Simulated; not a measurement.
# Geometry relaxation, with input and output: TaN (part 1 of 2)

The run: geometry relaxation of TaN (slab, 6 atoms in the cell). Method and program: DFT r2SCAN, scalar-relativistic, plane waves, PAW, no spin polarisation.

The structure derives from an entry of the Crystallography Open Database. The input holds or restrains some coordinates. It belongs to a series of runs on one base structure; here: clean slab, lower half held. Figures and captions count atoms from 1; the log counts them from 0 in places.

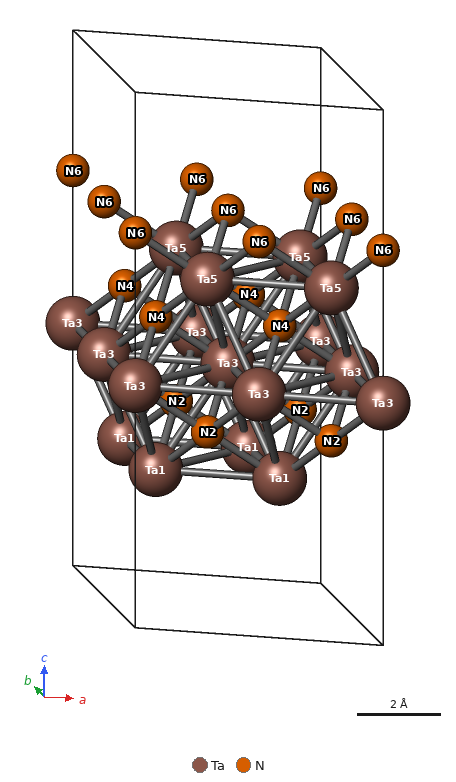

Figure 1. The starting structure (ball-and-stick view of the 2 × 2 repeat of the cell, with the vacuum cut short, seen slightly off an axis; atoms are numbered from 1 in the order of the input). An atom can appear more than once, as a periodic image.

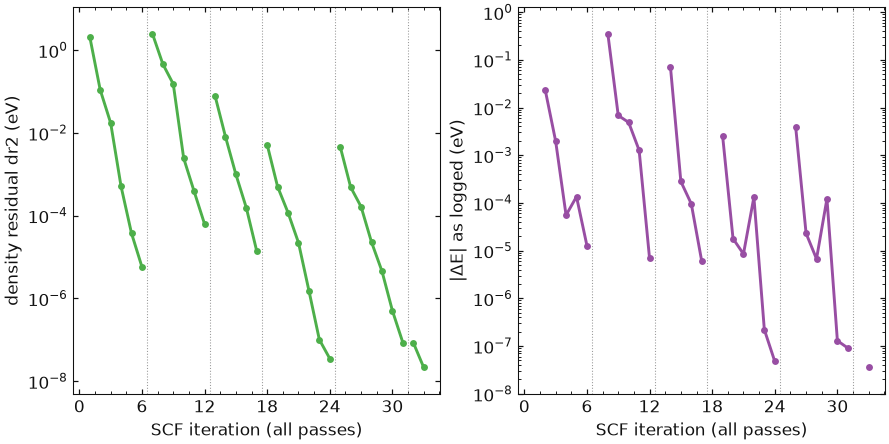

Figure 2. Convergence of the self-consistent field: density residual dr2 and size of the energy change against the SCF iteration. Dotted lines part the SCF passes that the log prints in full.

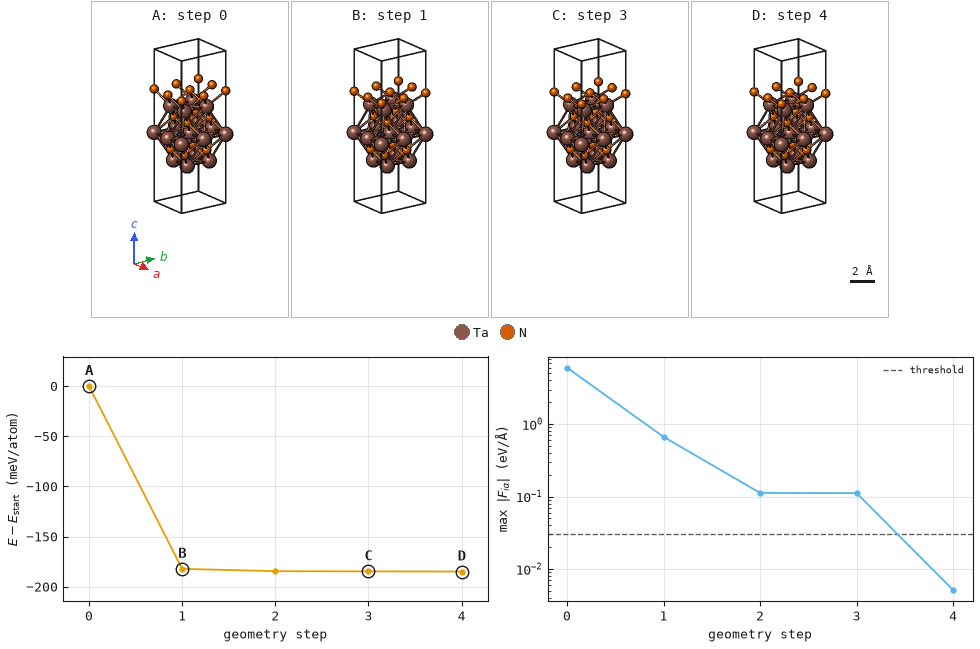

Figure 3. Frames of the restrained relaxation (ball-and-stick view of the 2 × 2 repeat of the cell, with the vacuum cut short, seen slightly off an axis) above the curves, on which the letters mark them (the first geometry is step 0 here and step 1 in the log).

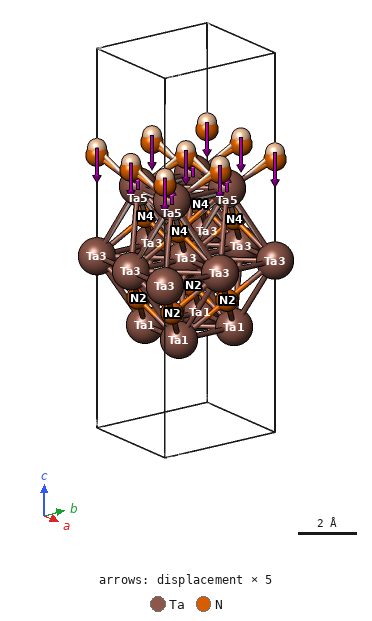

Figure 4. Start (faint) and end (solid) with the displacements as pink arrows, magnified 5 times (ball-and-stick view of the 2 × 2 repeat of the cell, with the vacuum cut short, seen slightly off an axis). The atom that moves furthest is N6 (0.25 Å). By element the largest moves are N 0.25 Å, Ta 0.13 Å. The cell doesn't change. Among the contacts that change: Ta5–N6 2.198 → 2.005 Å, Ta3–Ta5 3.109 → 3.212 Å, N4–Ta5 2.198 → 2.268 Å. Among the angles that change: Ta5–N6–Ta5 90.0° → 101.7°, Ta5–N4–Ta5 90.0° → 86.5°, Ta3–N4–Ta5 180.0° → 177.8°. Over 4 geometry steps the energy falls by 185 meV per atom. The largest force component left free by the constraints goes from 6 to 0.0051 eV/Å. (Atoms are counted from 1 in the order of the input.)

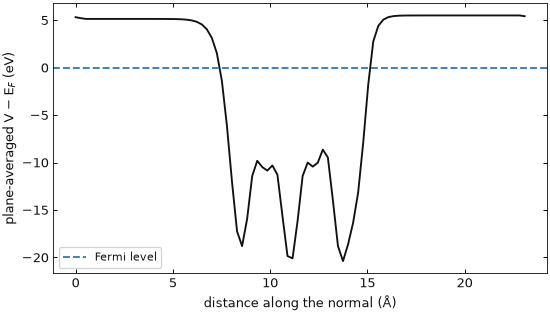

Figure 5. Plane average of the electrostatic potential energy of an electron across the cell, from the Fermi level. The vacuum level lies 5.50 eV above the Fermi level on the upper side and 5.14 eV on the lower.

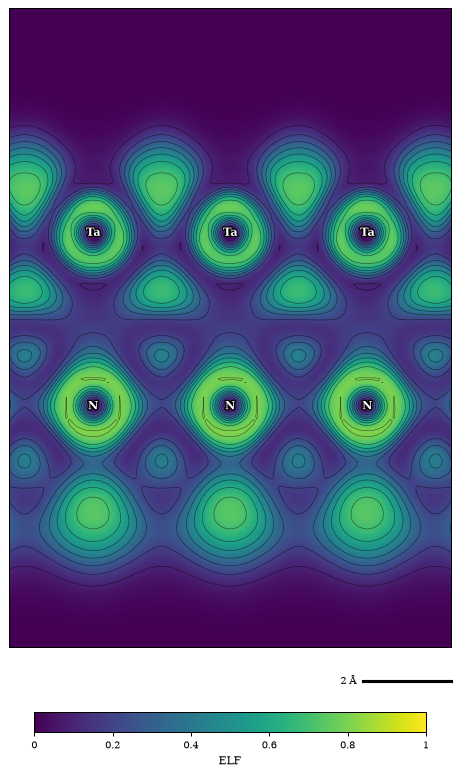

Figure 6. Electron localisation function on the (100) plane of the calculation cell, a cut from vacuum to vacuum. Ta–Ta (3.11 Å): the ELF is about 0.30 at the midpoint (no shared electron pair). The strong features right at Ta lie inside the PAW spheres (semicore, d or f shells) and say nothing about bonding. In a PAW calculation such maps are meaningful between the atoms, not at the nuclei.

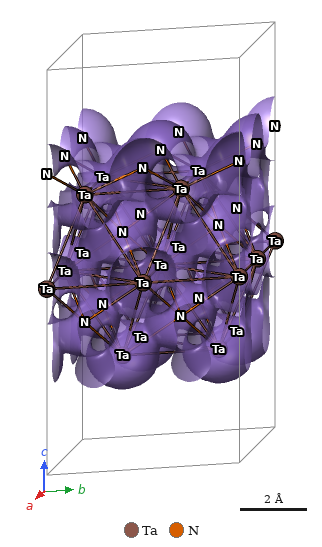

Figure 7. Isosurface of the valence charge density (pseudo) at 0.4 e/Å³ (purple), seen slightly off an axis. Sticks mark near contacts. At this value the density is joined into sheets; it holds about 85 % of the electrons treated as valence (semicore included). It is pinched off along the Ta–Ta (3.11 Å) contacts. On the grid the lowest density along these lines, outside the cores, is 0.9 e/Å³ (Ta–N, 2.00 Å), 0.24 e/Å³ (Ta–Ta, 3.11 Å), 0.55 e/Å³ (Ta–N, 2.20 Å) and 0.47 e/Å³ (Ta–N, 2.27 Å).

These pictures come from the run below.

**Input file**
```yaml
crystal:
  lattice:
    - [3.1088180366, 0.0, 0.0]
    - [-1.5544090183, 2.6923153955, 0.0]
    - [0.0, 0.0, 23.3458482441]
  atoms:
    - { symbol: Ta, position: [0.3333333333, 0.6666666667, 0.3640904332] }
    - { symbol: "N", position: [0.6666666667, 0.3333333333, 0.4184542599] }
    - { symbol: Ta, position: [0.0, 0.0, 0.4728180866] }
    - { symbol: "N", position: [0.3333333333, 0.6666666667, 0.5271819134] }
    - { symbol: Ta, position: [0.6666666667, 0.3333333333, 0.5815457401] }
    - { symbol: "N", position: [0.0, 0.0, 0.6359095668] }
basis:
  ecutwfc: 500
kpoints:
  mp_grid: { grid: [9, 9, 1] }
hamiltonian:
  xc: r2scan
scf:
  occupations: { method: gaussian, width: 0.1 }
output:
  forces: true
  eigenvalues: true
  write_density: true
  write_potential: true
  elf: true
  volumetric_format: npy
relax:
  adjacent_minimum: "off"
  f_tol: 0.03
  max_steps: 70
  constraints: [{ sites: [0, 1, 2] }]
efield:
  axis: 3
  dipole_correction: true
  ramp_width: 0.04
```

Run as:
```bash
dft run input.yaml --threads 2 --pin off --max-ram 5120MiB --backend cpu --events-out ev --progress --plain --runs-dir out
```

**The program's output**
```
Engine: dft, aarch64-unknown-linux-gnu
Pseudopotentials: kind: paw
Pseudopotential: Ta, paw, valence charge 13, recommended cutoff 500 eV (meta_gga), Ta.paw
Pseudopotential: N, paw, valence charge 5, recommended cutoff 500 eV (meta_gga), N.paw
Functional definition: r2SCAN
  parameter k0 = 0.174
  parameter k1 = 0.065
  parameter a1 = 4.9479
  exchange = r2scan_x(k0 = k0, k1 = k1, a1 = a1)
  correlation = r2scan_c
Crystal: 6 atoms, lattice volume = 195.403 Å³
Basis set: ecut = 500 eV, 4957 PW (Γ), exchange–correlation on 96×96×720 points (64 copies of the dense FFT grid, shifted against one another)
Bands: 33, of which v1, the nominal top of the filled ones, is band 27 counted from 1 (26 counted from 0)
Symmetry: 6 space group operations
Space group: P3m1 (ITA 156), of the structure as read, at distance tolerance 5.8e-5 Å
k-points: 12 of 81 (time reversal used)
Non-local potential: Ta, projectors of the file, l = 0: 3, l = 1: 2, l = 2: 2, l = 3: 1
Non-local potential: N, projectors of the file, l = 0: 2, l = 1: 2, l = 2: 1
PAW form: soft (Blöchl's): semilocal exchange-correlation on the pseudo side does not see the compensation charge
PAW frozen core: Ta, regenerated for the run's functional (the file was generated under x = pbe(κ = 0.804, μ = 0.2195149727645171), c = pbe(β = 0.06672455060314922))
PAW frozen core: N, regenerated for the run's functional (the file was generated under x = pbe(κ = 0.804, μ = 0.2195149727645171), c = pbe(β = 0.06672455060314922))
PAW one-centre angular grid: Ta, 590 points (default); XC on 160 Gauss nodes
PAW one-centre angular grid: N, 302 points (default); XC on 160 Gauss nodes
Initial density: superposition of atomic densities (neutral atoms: chi_scale 0, normalization atom), corrected by the library's trained network
Initial wavefunctions: pseudopotential atomic-orbital guess
Functional: x = r2scan, c = r2scan; τ floored in thin density (d = 2e-4 eV/Å³)
SCF iter   1: F=—  HF=-30990.079502 eV  |F-HF|=—  |Δ(HF+E_count)|=         —  Δρ=1.07e-2  dr2=2.09e0  dr2_τ=3.32e-1  ethr=1.77e-3  p=-0.041 e·Å  D=-3.76e-2 V/Å  ΔV_dip=0.88 eV  dr2_dipole=8.63e-1  V_vac-E_F(+/−)=6.45/5.57 eV  ⟨swp⟩=8.8  Hψ=2168  notcnv=0
efield: sawtooth ramp at fractional position 0.9800 (placed from the atoms, in the widest stretch of the axis that holds none; the zero of the levels goes with the place), width 0.0400; the density the first Hamiltonian is built on has a dipole p = -0.041 e·Å; the dipole correction subtracts the counter field D = -3.76e-2 V/Å, which shifts the + side's vacuum level by +0.88 eV against the − side's; the planar-averaged density in the ramp window peaks in size at 1.9e-5 e/Å³
preconditioner: auto → LDOS  [insulator: Δε(μ)=0.103 eV  Ē_g=9.056 eV  σ=0.100 eV  W_gap=0.51  n_scr=16 (ndim 8)  ℏωp=14.5 eV  f_vac=0.581  D(μ)=3.56/eV (n_scr^D=12)  ε∞_Penn≈3.6  β→1.0]
SCF iter   2: F=—  HF=-30990.103008 eV  |F-HF|=—  |Δ(HF+E_count)|=   2.35e-2  Δρ=3.70e-3  dr2=1.09e-1  dr2_τ=1.15e-2  ethr=1.77e-3  p=-0.121 e·Å  D=-1.12e-1 V/Å  ΔV_dip=2.61 eV  dr2_dipole=1.67e-2  V_vac-E_F(+/−)=7.67/5.06 eV  ⟨swp⟩=2.4  Hψ=625  notcnv=0  defer=12
SCF iter   3: F=—  HF=-30990.104990 eV  |F-HF|=—  |Δ(HF+E_count)|=   1.98e-3  Δρ=1.45e-3  dr2=1.73e-2  dr2_τ=6.36e-4  ethr=2.02e-4  p=-0.112 e·Å  D=-1.04e-1 V/Å  ΔV_dip=2.42 eV  dr2_dipole=7.39e-3  V_vac-E_F(+/−)=7.58/5.15 eV  ⟨swp⟩=2.2  Hψ=650  notcnv=0  defer=12
SCF iter   4: F=—  HF=-30990.104935 eV  |F-HF|=—  |Δ(HF+E_count)|=   5.52e-5  Δρ=3.80e-4  dr2=5.03e-4  dr2_τ=5.86e-5  ethr=3.21e-5  p=-0.119 e·Å  D=-1.10e-1 V/Å  ΔV_dip=2.56 eV  dr2_dipole=1.82e-5  V_vac-E_F(+/−)=7.66/5.10 eV  ⟨swp⟩=2.2  Hψ=560  notcnv=0  defer=12
SCF iter   5: F=—  HF=-30990.105070 eV  |F-HF|=—  |Δ(HF+E_count)|=   1.35e-4  Δρ=1.11e-4  dr2=3.71e-5  dr2_τ=2.34e-6  ethr=9.32e-7  p=-0.117 e·Å  D=-1.09e-1 V/Å  ΔV_dip=2.54 eV  dr2_dipole=3.83e-6  V_vac-E_F(+/−)=7.64/5.10 eV  ⟨swp⟩=2.8  Hψ=795  notcnv=0  defer=12
SCF iter   6: F=-30990.105079 eV  HF=-30990.105083 eV  |F-HF|=3.51e-6  |Δ(HF+E_count)|=   1.27e-5  Δρ=3.33e-5  dr2=5.74e-6  dr2_τ=2.01e-7  ethr=4.17e-8  p=-0.118 e·Å  D=-1.09e-1 V/Å  ΔV_dip=2.54 eV  dr2_dipole=1.30e-6  V_vac-E_F(+/−)=7.64/5.10 eV  ⟨swp⟩=24.8  Hψ=5378  notcnv=0
SCF 1 converged in 6 iterations: F = -30990.105079 eV  dr2 = 5.74e-6
  greatest PAW one-centre occupation: 0.998 electrons in one spin orbital (limit 2), on the Ta atom at site 2 (counted from 0), in its partial waves of l = 0
relax step   1: F+E_penalty+E_count = -30990.10507945 eV  Δ(F+E_penalty+E_count) = +0.000e0 eV  max|allowed force component| = 6.017e0 eV/Å  Δτ_max = 0.0000 Å  (6 SCF iters, dr2 threshold 2.25e-5 eV, accepted)
Initial density: handed on by an earlier stage of this run
Initial wavefunctions: those handed on with the density
SCF iter   1: F=—  HF=-30990.840007 eV  |F-HF|=—  |Δ(HF+E_count)|=         —  Δρ=1.70e-2  dr2=2.50e0  dr2_τ=2.37e0  ethr=3.10e-3  p=-0.118 e·Å  D=-1.09e-1 V/Å  ΔV_dip=2.54 eV  dr2_dipole=9.82e-1  V_vac-E_F(+/−)=7.48/4.94 eV  ⟨swp⟩=6.3  Hψ=1486  notcnv=0  defer=7
efield: sawtooth ramp at fractional position 0.9800 (handed on by an earlier solve), width 0.0400; the density the first Hamiltonian is built on has a dipole p = -0.118 e·Å; the dipole correction subtracts the counter field D = -1.09e-1 V/Å, which shifts the + side's vacuum level by +2.54 eV against the − side's; the planar-averaged density in the ramp window peaks in size at 3.4e-6 e/Å³
preconditioner: auto → LDOS  [metal: Δε(μ)=0.060 eV  Ē_g=9.172 eV  σ=0.100 eV  W_gap=0.32  n_scr=16 (ndim 8)  ℏωp=14.5 eV  f_vac=0.584  D(μ)=5.63/eV (n_scr^D=16)  β→1.0]
SCF iter   2: F=—  HF=-30991.194653 eV  |F-HF|=—  |Δ(HF+E_count)|=   3.55e-1  Δρ=8.18e-3  dr2=4.59e-1  dr2_τ=1.69e-2  ethr=3.10e-3  p=-0.022 e·Å  D=-2.02e-2 V/Å  ΔV_dip=0.47 eV  dr2_dipole=1.10e-1  V_vac-E_F(+/−)=5.63/5.16 eV  ⟨swp⟩=2.4  Hψ=715  notcnv=0  defer=13
SCF iter   3: F=—  HF=-30991.201470 eV  |F-HF|=—  |Δ(HF+E_count)|=   6.82e-3  Δρ=2.53e-3  dr2=1.51e-1  dr2_τ=1.75e-3  ethr=8.50e-4  p=-0.033 e·Å  D=-3.05e-2 V/Å  ΔV_dip=0.71 eV  dr2_dipole=5.35e-2  V_vac-E_F(+/−)=5.86/5.15 eV  ⟨swp⟩=2.0  Hψ=597  notcnv=0  defer=13
SCF iter   4: F=—  HF=-30991.196614 eV  |F-HF|=—  |Δ(HF+E_count)|=   4.86e-3  Δρ=7.31e-4  dr2=2.42e-3  dr2_τ=1.14e-4  ethr=2.80e-4  p=-0.022 e·Å  D=-2.05e-2 V/Å  ΔV_dip=0.48 eV  dr2_dipole=2.93e-4  V_vac-E_F(+/−)=5.64/5.16 eV  ⟨swp⟩=1.8  Hψ=420  notcnv=0  defer=13
SCF iter   5: F=—  HF=-30991.197889 eV  |F-HF|=—  |Δ(HF+E_count)|=   1.27e-3  Δρ=3.70e-4  dr2=3.83e-4  dr2_τ=2.41e-5  ethr=4.48e-6  p=-0.025 e·Å  D=-2.31e-2 V/Å  ΔV_dip=0.54 eV  dr2_dipole=1.97e-5  V_vac-E_F(+/−)=5.69/5.15 eV  ⟨swp⟩=2.6  Hψ=778  notcnv=0  defer=13
SCF iter   6: F=-30991.197830 eV  HF=-30991.197895 eV  |F-HF|=6.58e-5  |Δ(HF+E_count)|=   6.89e-6  Δρ=9.32e-5  dr2=6.23e-5  dr2_τ=5.99e-6  ethr=1.85e-7  p=-0.026 e·Å  D=-2.43e-2 V/Å  ΔV_dip=0.57 eV  dr2_dipole=1.74e-5  V_vac-E_F(+/−)=5.72/5.15 eV  ⟨swp⟩=23.0  Hψ=5286  notcnv=0
SCF 2 converged in 6 iterations: F = -30991.197830 eV  dr2 = 6.23e-5
relax step   2: F+E_penalty+E_count = -30991.19782961 eV  Δ(F+E_penalty+E_count) = -1.093e0 eV  max|allowed force component| = 6.662e-1 eV/Å  Δτ_max = 0.1947 Å  (6 SCF iters, dr2 threshold 1.00e-4 eV, accepted)
iter 1 solved again at ethr=1.38e-4 eV; its pass at ethr=3.10e-3 eV (dr2=7.48e-2 eV) is discarded
SCF iter   1: F=—  HF=-30991.139696 eV  |F-HF|=—  |Δ(HF+E_count)|=         —  Δρ=4.46e-3  dr2=7.89e-2  dr2_τ=2.69e-1  ethr=1.38e-4  p=-0.026 e·Å  D=-2.43e-2 V/Å  ΔV_dip=0.57 eV  dr2_dipole=1.45e-3  V_vac-E_F(+/−)=5.75/5.18 eV  ⟨swp⟩=2.0  Hψ=1521  notcnv=0  defer=12
efield: sawtooth ramp at fractional position 0.9800 (handed on by an earlier solve), width 0.0400; the density the first Hamiltonian is built on has a dipole p = -0.026 e·Å; the dipole correction subtracts the counter field D = -2.43e-2 V/Å, which shifts the + side's vacuum level by +0.57 eV against the − side's; the planar-averaged density in the ramp window peaks in size at 3.1e-6 e/Å³
preconditioner: auto → LDOS  [metal: Δε(μ)=0.014 eV  Ē_g=9.215 eV  σ=0.100 eV  W_gap=0.08  n_scr=16 (ndim 8)  ℏωp=14.5 eV  f_vac=0.589  D(μ)=5.62/eV (n_scr^D=16)  β→1.0]
SCF iter   2: F=—  HF=-30991.211789 eV  |F-HF|=—  |Δ(HF+E_count)|=   7.21e-2  Δρ=2.39e-3  dr2=8.11e-3  dr2_τ=7.91e-4  ethr=1.38e-4  p=-0.017 e·Å  D=-1.58e-2 V/Å  ΔV_dip=0.37 eV  dr2_dipole=6.51e-5  V_vac-E_F(+/−)=5.50/5.13 eV  ⟨swp⟩=3.4  Hψ=810  notcnv=0  defer=12
SCF iter   3: F=—  HF=-30991.211508 eV  |F-HF|=—  |Δ(HF+E_count)|=   2.81e-4  Δρ=3.90e-4  dr2=9.90e-4  dr2_τ=7.61e-5  ethr=1.50e-5  p=-0.019 e·Å  D=-1.74e-2 V/Å  ΔV_dip=0.41 eV  dr2_dipole=1.27e-5  V_vac-E_F(+/−)=5.54/5.14 eV  ⟨swp⟩=2.9  Hψ=638  notcnv=0  defer=12
SCF iter   4: F=—  HF=-30991.211604 eV  |F-HF|=—  |Δ(HF+E_count)|=   9.56e-5  Δρ=1.32e-4  dr2=1.54e-4  dr2_τ=7.21e-7  ethr=1.83e-6  p=-0.018 e·Å  D=-1.68e-2 V/Å  ΔV_dip=0.39 eV  dr2_dipole=6.20e-6  V_vac-E_F(+/−)=5.53/5.14 eV  ⟨swp⟩=2.2  Hψ=574  notcnv=0  defer=12
SCF iter   5: F=-30991.211598 eV  HF=-30991.211610 eV  |F-HF|=1.18e-5  |Δ(HF+E_count)|=   5.99e-6  Δρ=3.53e-5  dr2=1.38e-5  dr2_τ=3.03e-7  ethr=5.14e-8  p=-0.018 e·Å  D=-1.65e-2 V/Å  ΔV_dip=0.39 eV  dr2_dipole=1.01e-6  V_vac-E_F(+/−)=5.52/5.14 eV  ⟨swp⟩=21.9  Hψ=4972  notcnv=0
SCF 3 converged in 5 iterations: F = -30991.211598 eV  dr2 = 1.38e-5
relax step   3: F+E_penalty+E_count = -30991.21159805 eV  Δ(F+E_penalty+E_count) = -1.377e-2 eV  max|allowed force component| = 1.122e-1 eV/Å  Δτ_max = 0.0802 Å  (5 SCF iters, dr2 threshold 2.77e-5 eV, accepted)
```

Run time: a run of the r2SCAN relaxation behind this (6 atoms in its input) took 61 s (wall time) on 2 threads of Arm Neoverse V1, with a peak memory of 0.83 GiB. The host was shared with other jobs. The program was a development build.
